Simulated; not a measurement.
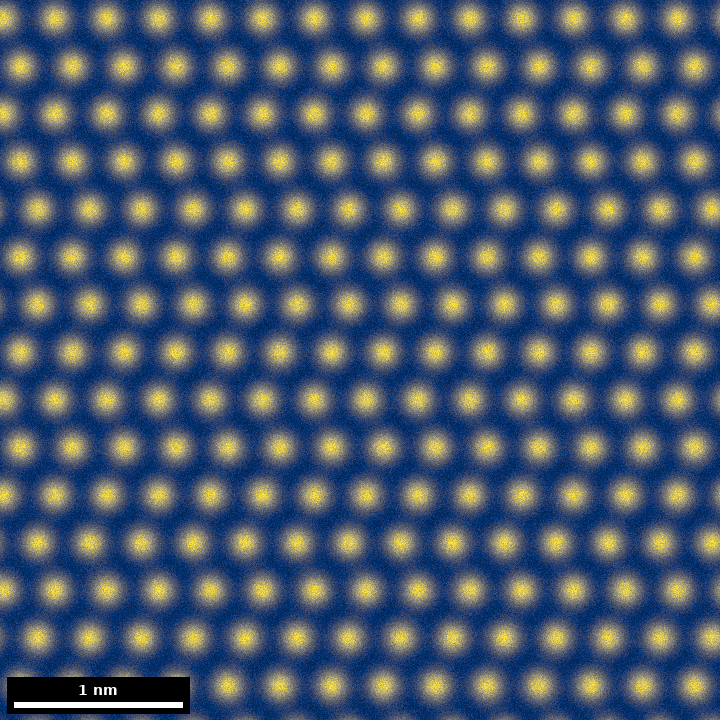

iDPC-like image of Y (R-3m, No. 166) along [100]. Simulated as the projected potential of neutral atoms (B = 0.5 Å²) blurred by a 1.30 Å probe, the thin-sample limit of integrated differential phase contrast. Shot noise was added.

One planar defect was built into the perfect crystal by geometry alone, without relaxation. Host structure: the geometry relaxed with DFT PBEsol, scalar-relativistic, plane waves, PAW.

### Where does the periodic pattern break, and how?

A twin boundary runs horizontally about 15 Å below the top edge. The part above it is the mirror image of the part below, so slanted rows of columns change direction there; the row on the boundary belongs to both.

Run time: the PBEsol cell relaxation behind this (3 atoms in its input) took 2.2 min of wall time on one thread (processor not recorded). The program was a development build.
